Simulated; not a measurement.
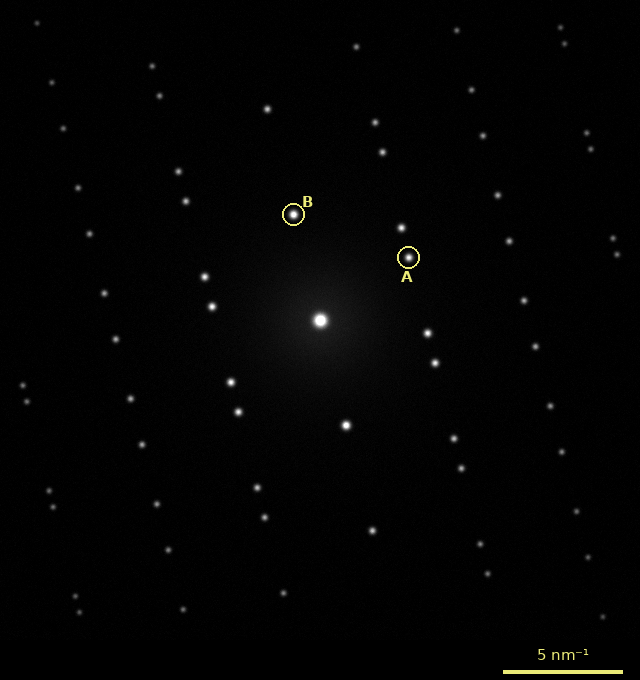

Kinematic zone-axis pattern, calculated for 200 keV electrons with B = 0.5 Å². Two individuals of a reflection twin are superposed (a geometric construction: whether this twin forms is not tested). Crystal: MnIr, space group P4/mmm (No. 123), a = 2.73 Å, c = 3.64 Å, zone axis [111]. Structure: the input geometry of an electronic-structure calculation (not necessarily at equilibrium).

```cif
data_structure
_symmetry_space_group_name_H-M 'P4/mmm'
_symmetry_Int_Tables_number 123
_cell_length_a 2.7259
_cell_length_b 2.7259
_cell_length_c 3.6430
_cell_angle_alpha 90.000
_cell_angle_beta 90.000
_cell_angle_gamma 90.000
_cell_volume 27.07
loop_
_atom_site_label
_atom_site_type_symbol
_atom_site_symmetry_multiplicity
_atom_site_Wyckoff_symbol
_atom_site_fract_x
_atom_site_fract_y
_atom_site_fract_z
_atom_site_occupancy
Mn1 Mn 1 d 0.50000 0.50000 0.50000 1
Ir1 Ir 1 a 0.00000 0.00000 0.00000 1
```

In the first individual spot A is -1 0 1 and spot B is 0 -1 1.

Q: Find the twin plane.

A: (01-1). The spot positions of the combined pattern are mirror-symmetric about the row through 0 1 -1 (d = 2.183 Å), which both individuals share, while a single individual has only symmetry 2mm without that mirror line. Friedel's law adds a mirror line at right angles, along which no low-index reflection lies.

Q: Which other reflections coincide?

A: Within the frame only the reflections of the common row coincide.

The calculation behind this (2 atoms in its input) needed 7.2 s of wall time on 2 threads (processor not recorded). The program was a development build.
